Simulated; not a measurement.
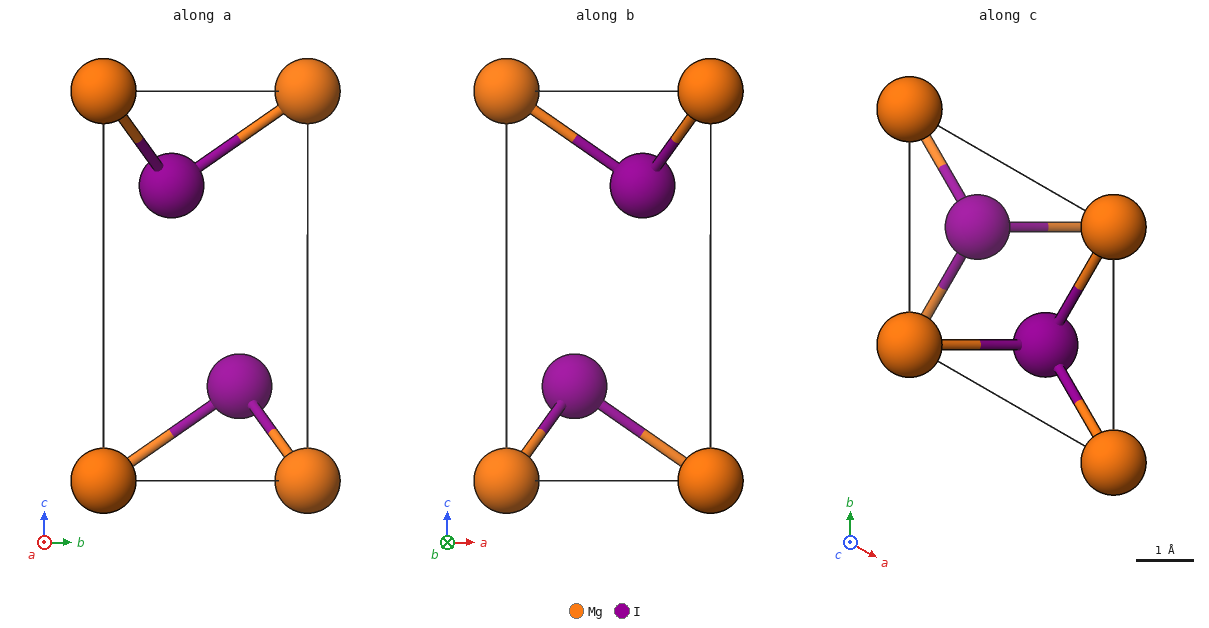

The figure gives a ball-and-stick picture of the atoms, viewed along the a axis, along the b axis and along the c axis. The lines enclose the conventional unit cell; boundary atoms appear with their images.

The composition is MgI₂.

> Which known structure type is this?

Cadmium iodide (CdI₂, 1T) type.

> How many neighbours does I have, and of what kind?

Each I has three Mg in a trigonal pyramidal arrangement at about 2.9 Å.

> Describe the connectivity.

The contacts within bonding distance build MgI2 layers parallel to (001).

The initial geometry was a structure as deposited in the Crystallography Open Database. Earlier steps of the study may have refined or changed the cell and positions. The program was used for an electronic-structure calculation on it.

Cost: the HSE06 single point behind this (3 atoms in its input) needed 2.6 min of wall time on 2 threads (processor not recorded). The program was a development build.
